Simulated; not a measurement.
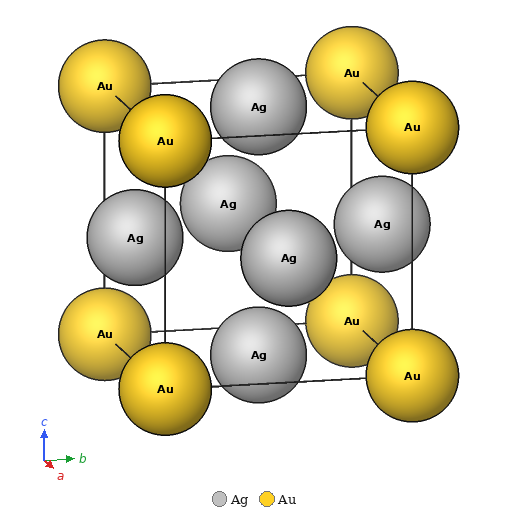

The crystal in a spheres-only representation, seen slightly off an axis. The edges of the simulation cell are marked.

```
CELL_PARAMETERS angstrom
4.10736 0.00000 0.00000
0.00000 4.10736 0.00000
0.00000 0.00000 4.10736
ATOMIC_POSITIONS crystal
Ag 0.50000 0.00000 0.50000
Ag 0.00000 0.50000 0.50000
Ag 0.50000 0.50000 0.00000
Au 0.00000 0.00000 0.00000
```

Setup: unnamed code, DFT r2SCAN, scalar-relativistic, plane waves, PAW; 500 eV cutoff, the zone sampled with 10×10×10 points, Gaussian smearing of 0.1 eV, no spin polarisation.

How are the electrons shared out in a Bader analysis?

Answer. Ag +0.12 e; Au -0.36 e.

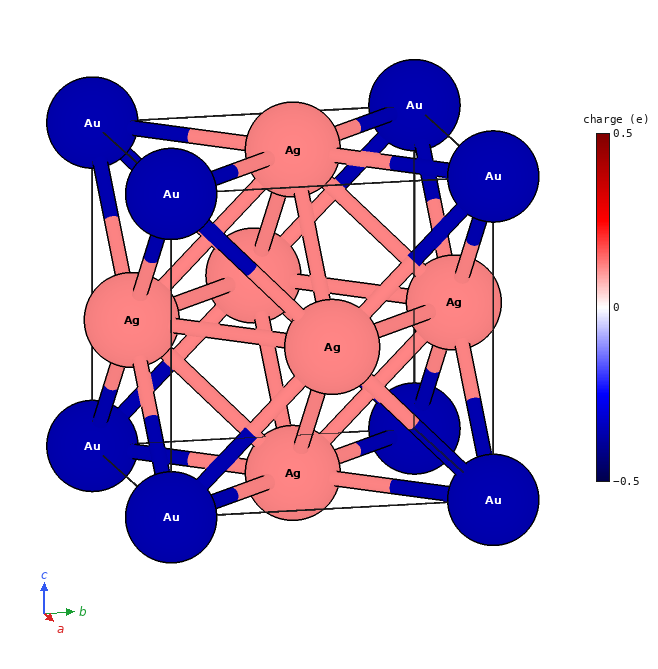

The atoms coloured by those charges.

The cell started as a structure listed in the Materials Project. Earlier steps of the study may have refined or changed the cell and positions. It was run through an electronic-structure code as a DFT input.

Timing: the r2SCAN single point behind this (4 atoms in its input) took 83 s (wall time) on one thread (processor not recorded). Command: `dft run input.yaml --threads 1 --pin off --max-ram 2560MiB --backend cpu --events-out ev --progress --plain --runs-dir out`. The program was a development build.
